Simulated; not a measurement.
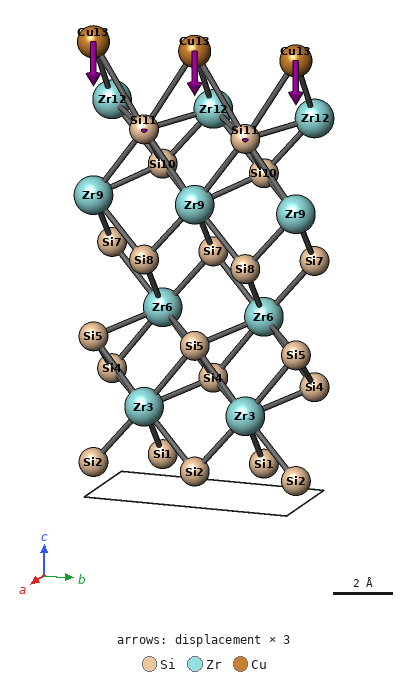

A constrained relaxation of a slab of composition Zr₄CuSi₈ (cut from the Cmcm phase). The starting structure is drawn; purple arrows show the displacements, magnified 3 times.

Style: ball-and-stick. Shown: the 1 × 2 repeat of the cell, outlined in the plane, without the vacuum, slightly off an axis.

Case: Cu put at a hollow Zr-Zr site. The slab is the (0 1 0) face of ZrSi2 with Cu on it. 6 atoms are held fixed.

These are results of DFT PBEsol, scalar-relativistic, plane waves, PAW, not measurements. (plane-wave cutoff 420 eV; k-point mesh 8 × 8 × 1; occupations gaussian; smearing width 0.1 eV; no spin polarisation; dipole correction; atoms relaxed in a fixed cell; force threshold 0.03 eV/Å; at most 70 steps)

Atoms of which element are displaced furthest, and by how much?

Answer. Copper: up to 0.53 Å, against 0.05 Å for silicon.

What happened in the run?

Answer. The largest move is that of Cu13, 0.53 Å along the normal (−c). Largest moves by element: Cu 0.53 Å, Si 0.05 Å, Zr 0.03 Å. The lattice vectors keep their values. Some distances before and after: Zr12–Cu13 3.081 → 2.650 Å, Si11–Cu13 3.447 → 3.051 Å, Si10–Zr12 2.787 → 2.835 Å, Zr9–Si11 3.090 → 3.049 Å. Bond angles that change, for instance: Zr12–Cu13–Zr12 72.8° → 87.2°. After 4 accepted moves (5 points after the start) the energy has fallen by 0.474 eV per cell of the calculation. Largest force component left free by the constraints: 1.6 eV/Å at the start, 0.02 eV/Å at the end. 1 step only repeated the SCF at the same geometry.

Limits of the set-up: the periodic images lie only 3.7 Å apart, so the values are limited by the cell's size.

The PBEsol relaxation behind this (13 atoms in its input) took 4.2 min of wall time on one thread of Intel Xeon 6975P-C (Granite Rapids), with a peak memory of 0.9 GiB. Command: `dft run input.yaml --threads 1 --pin off --max-ram 2560MiB --backend cpu --events-out ev --progress --plain --runs-dir out`. The host was shared, and the program was a development build.
